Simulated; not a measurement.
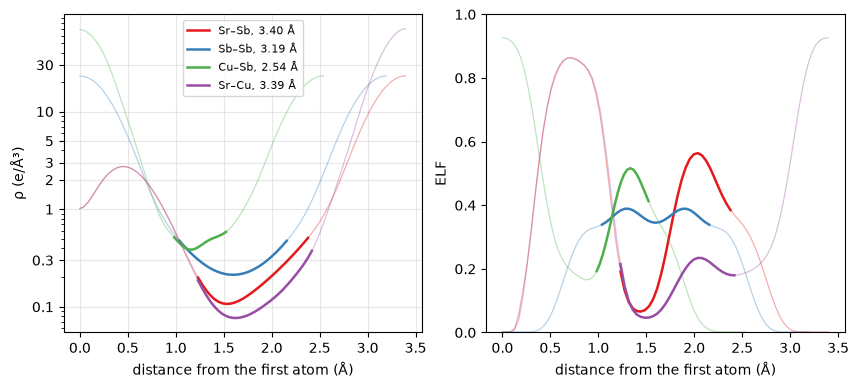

The picture shows: SrCu$_{2}$Sb$_{2}$. Valence electron density and ELF along straight lines between neighbouring atoms. Thin, pale parts lie inside the atomic spheres.

Space group P4/nmm; a structure from a database of computed crystals, not necessarily the ambient phase; changed on purpose from its base cell (volume × 0.97, shape and atoms relaxed); computed pressure about 2 GPa in this cell; computed without spin polarisation.

Method: DFT r2SCAN, scalar-relativistic, plane waves, PAW.

The density is the valence pseudo-density of a PAW calculation; it isn't the true density close to the nuclei.

The calculation's input:

```
crystal:
  lattice:
    - [4.5174877064, 0.0, 0.0]
    - [0.0, 4.5174877064, 0.0]
    - [0.0, 0.0, 10.658293153]
  atoms:
    - { symbol: Sr, position: [0.5, 0.0, 0.2371817135] }
    - { symbol: Sr, position: [0.0, 0.5, 0.7628182865] }
    - { symbol: Cu, position: [0.5, 0.0, 0.6323512753] }
    - { symbol: Cu, position: [0.0, 0.0, 0.0] }
    - { symbol: Cu, position: [0.0, 0.5, 0.3676487247] }
    - { symbol: Cu, position: [0.5, 0.5, 0.0] }
    - { symbol: Sb, position: [0.0, 0.5, 0.129209525] }
    - { symbol: Sb, position: [0.5, 0.5, 0.5] }
    - { symbol: Sb, position: [0.0, 0.0, 0.5] }
    - { symbol: Sb, position: [0.5, 0.0, 0.870790475] }
basis:
  ecutwfc: 500
kpoints:
  mp_grid: { grid: [8, 8, 4] }
hamiltonian:
  xc: r2scan
scf:
  occupations: { method: gaussian, width: 0.1 }
output:
  forces: true
  stress: true
  eigenvalues: true
  write_density: true
  write_potential: true
  elf: true
  volumetric_format: npy
relax:
  adjacent_minimum: "off"
  f_tol: 0.01
  max_steps: 30
  cell: { stress_tol: 0.1, fix: [volume] }
```

Command:

```sh
dft run input.yaml --threads 2 --pin off --max-ram 5120MiB --backend cpu --events-out ev --progress --plain --runs-dir out
```

Below, planes, directions and counts refer to the conventional cell (a = 4.52 Å, b = 4.52 Å, c = 10.66 Å, α = 90.00°, β = 90.00°, γ = 90.00°).

**What can be read from the curves?**

Sr–Sb (3.40 Å): ρ is about 0.12 e/Å³ halfway, with its minimum of 0.11 e/Å³ about 1.5 Å from Sr; the ELF peaks at about 0.55 in the valence shell of Sb, 1.4 Å from its nucleus, and drops to about 0.05 between the two atoms: no shared electron pair shows on this line.
Sb–Sb (3.19 Å): ρ is about 0.21 e/Å³ halfway; the ELF is about 0.35 at the midpoint.
Cu–Sb (2.54 Å): ρ is about 0.43 e/Å³ halfway, with its minimum of 0.39 e/Å³ about 1.1 Å from Cu; the ELF reaches about 0.50 near the midpoint.
Sr–Cu (3.39 Å): ρ at the midpoint is about 0.08 e/Å³; the ELF is about 0.10 at the midpoint (no localised pair shows between them).

Run time: the r2SCAN fixed-volume relaxation behind this (10 atoms in its input) needed 7 min of wall time on 2 threads of AMD EPYC (Zen 3), with a peak memory of 1.5 GiB. The host was shared, so the time is rough. The program was a development build.
